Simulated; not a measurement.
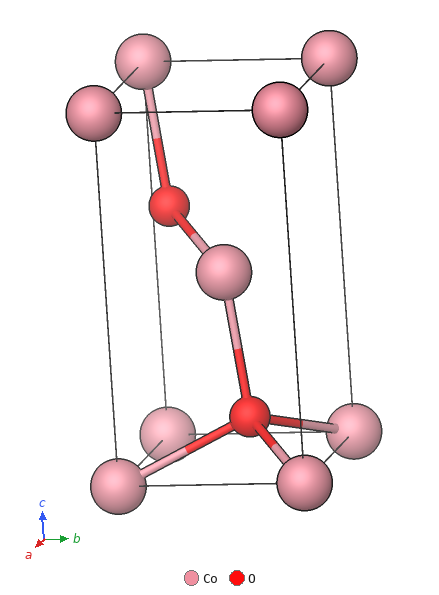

Ball-and-stick drawing of the structure, looking slightly off an axis. One unit cell is outlined, and atoms on its boundary appear in each equivalent place. Cell: a = 3.20 Å, b = 3.20 Å, c = 5.42 Å, α = 72.82°, β = 72.82°, γ = 60.00°.

The initial geometry was a structure listed in the Materials Project. Earlier steps of the study may have refined or changed the cell and positions. An electronic-structure calculation with the program was run on it.

Q: What does the picture show?

A: The structure is one of CoO. Strictly the space group is R3m (No. 160, within 0.01 Å). It is a distorted form of a face-centred cubic structure, space group F-43m (No. 216) within 0.25 Å: zinc blende (sphalerite type). In the cell are 2 Co, 2 O, which makes 2 formula units. Each Co atom is coordinated by four O in a tetrahedral arrangement at about 1.9 to 2.0 Å. The coordination shell of O holds four Co in a tetrahedral arrangement at about 1.9 to 2.0 Å. The bonds build a three-dimensional framework.

Computational set-up: DFT PBE, scalar-relativistic, plane waves, PAW, E_cut = 420 eV, k-points about 0.15 Å⁻¹ apart, Gaussian smearing of 0.01 eV, collinear spins.

Q: Which atoms carry magnetic moments in this run, and how do they order?

A: The state reached is antiferromagnetic. Sizes: Co 2.0 μB; net moment 0.0 μB in the run's cell of 4 atoms.

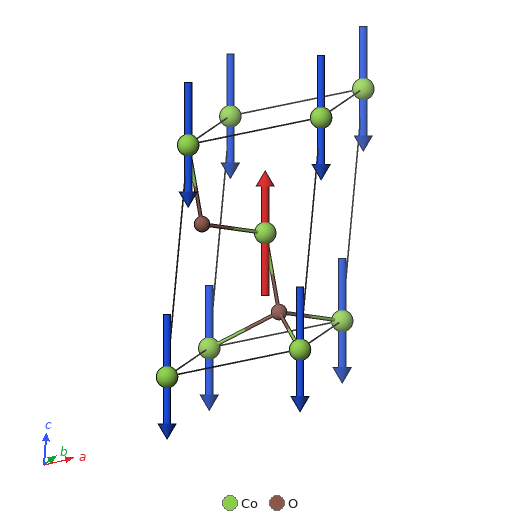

Site moments above 0.25 μB as arrows, small induced ones on non-metal atoms left out (red along the largest or up, blue against, purple across). The run's cell of 4 atoms is drawn in a reduced setting, so axes and origin can differ from the first picture.

Q: Predict the gap.

A: A semiconductor at this level, with a gap of 0.05 eV, indirect.

Q: How are the electrons shared out in a Bader analysis?

A: Co +1.14 e; O -1.14 e.

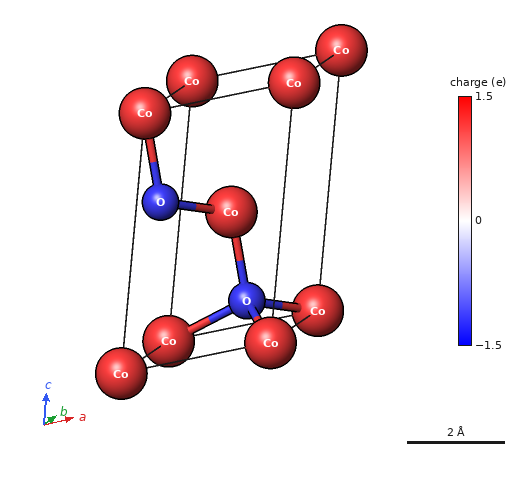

The atoms coloured by those charges. The run's cell of 4 atoms is drawn in a reduced setting, so axes and origin can differ from the first picture.

Q: Is this an equilibrium geometry for the method given?

A: Yes. All forces vanish to within 0.01 eV/Å. The pressure is 0.0 GPa, close to zero.

Time and hardware: a run of the calculation behind this (4 atoms in its input, 2 SCF iterations) took 6.5 min (wall time) on one thread of Arm Neoverse V1. Command: `dft run input.yaml --threads 1 --pin off --max-ram 2560MiB --backend cpu --events-out ev --progress --plain --runs-dir out`. The host was shared, and the program was a development build.
